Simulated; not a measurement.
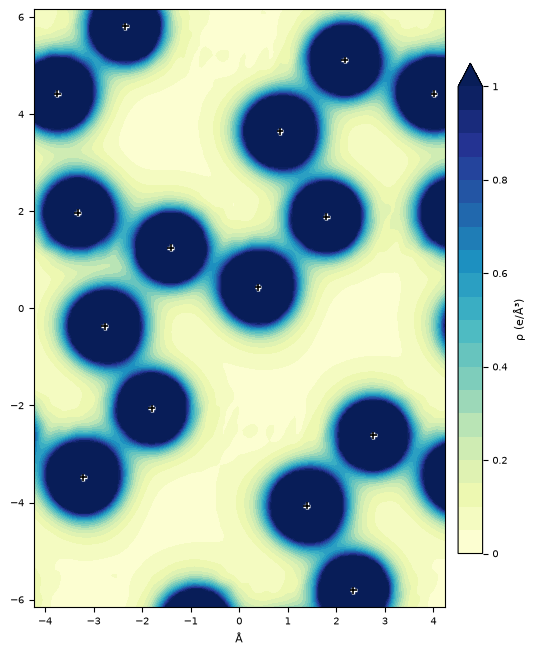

The valence charge density (pseudo) on a plane through atoms (crosses mark nuclei in the plane).

These are results of DFT PBE, scalar-relativistic, plane waves, PAW, not measurements.

Candidates:
A. AlP, a = 3.89 Å, b = 3.89 Å, c = 6.38 Å, α = 90.00°, β = 90.00°, γ = 120.00°. Space group P6₃mc; a cell that goes back to a database of computed crystals (as listed there, or changed since), not necessarily the ambient phase.
B. Zn$_{18}$NO$_{18}$ (cell with a defect), a = 7.76 Å, b = 7.76 Å, c = 7.76 Å, α = 78.63°, β = 78.63°, γ = 78.63°. Spin-polarised.

**Which system is this?**

Candidate B: Zn$_{18}$NO$_{18}$ on the (101̄) plane of the calculation cell, which holds Zn, O and N. Zn–O (1.97 Å): ρ at the midpoint is about 0.6 e/Å³. Zn–N (2.05 Å): ρ is about 0.53 e/Å³ halfway.

Wall time of the runs: PBE cell relaxation (4 atoms), 10 s on 2 threads; PBE relaxation (37 atoms), 5.7 min on 4 threads. They ran on Arm Neoverse V1. This isn't a like-for-like benchmark. The hosts were shared, and the program was a development build.
